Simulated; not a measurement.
# Cd3Se: what the fields show

```
Cd Se
1.0
     4.08191    0.00000    0.00000
     0.00000    4.08191    0.00000
     0.00000    0.00000   12.17416
Cd Se
6 2
Cartesian
  0.0000 0.0000 6.0871
  2.0410 2.0410 0.0000
  2.0410 0.0000 3.0435
  0.0000 2.0410 9.1306
  0.0000 2.0410 3.0435
  2.0410 0.0000 9.1306
  0.0000 0.0000 0.0000
  2.0410 2.0410 6.0871
```

Space group I4/mmm; a cell that goes back to a database of computed crystals (as listed there, or changed since), not necessarily the ambient phase; computed pressure about −2 GPa in this cell.

Theory: Kohn-Sham DFT of a periodic cell, r2SCAN, built-in PAW.

The density is the valence pseudo-density of a PAW calculation; it isn't the true density close to the nuclei.

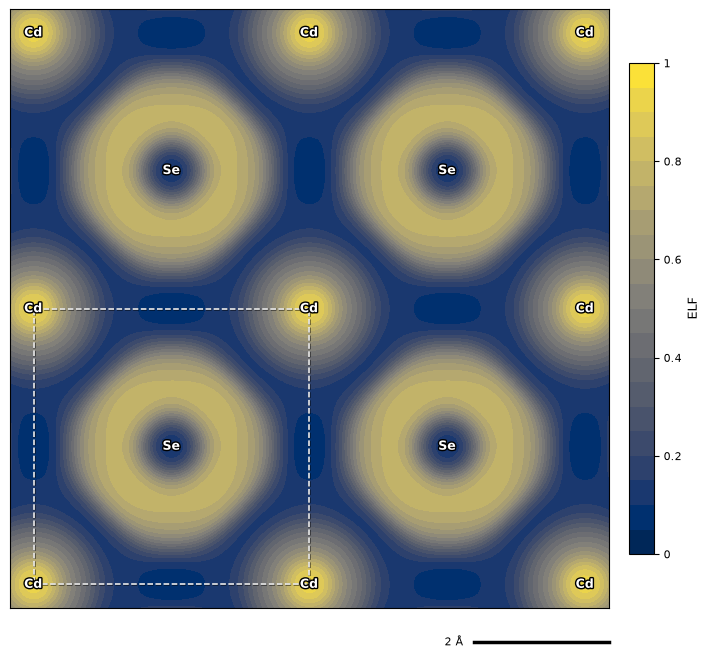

Figure 1. Electron localisation function on the (001) plane of the conventional cell.

Question: Read the bonding off the picture.

Answer: The plane passes through Cd and Se nuclei.
Cd–Se (2.89 Å): the ELF is about 0.30 at the midpoint and 0.15 at its lowest between the atoms.
The features right at Cd lie inside the PAW spheres, where the map follows smoothed inner orbitals and isn't to be read closely.

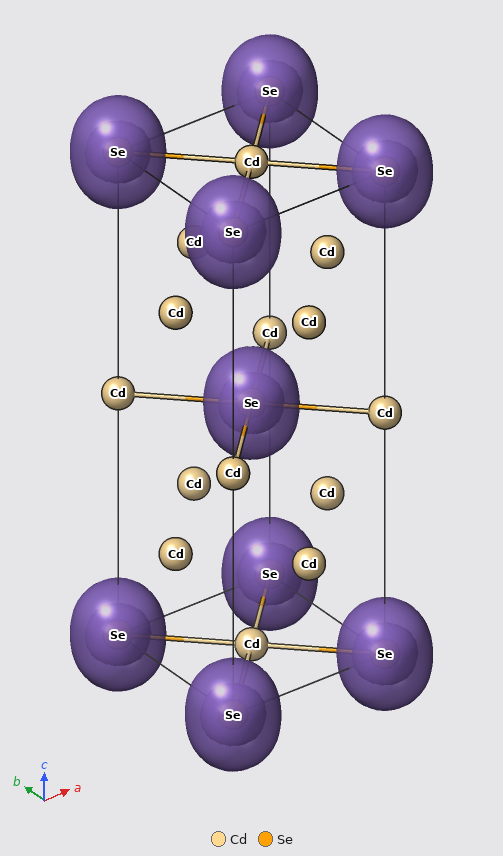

Figure 2. Isosurface of the electron localisation function at 0.75 (purple), seen at an oblique angle. Only the valence region is drawn (cores and ρ < 0.01 e/Å³ removed). Sticks mark near contacts.

Question: What do the ELF domains correspond to?

Answer: The surface consists of two regions wrapped around Se (the valence shell of each), counted in one cell of 8 atoms. Regions shared between cells count once.

Question: Does the calculation make it a metal, or give it a gap?

Answer: It is metallic or semimetallic at this level of theory: no gap opens.

Time and hardware: a run of the r2SCAN band structure behind this (4 atoms in its input) took 39 s on 2 threads of Arm Neoverse V2, with a peak memory of 1.2 GiB. Command: `dft run input.yaml --threads 2 --pin off --max-ram 5632MiB --backend cpu --events-out ev --progress --plain --runs-dir out`. The host was shared, and the program was a development build.
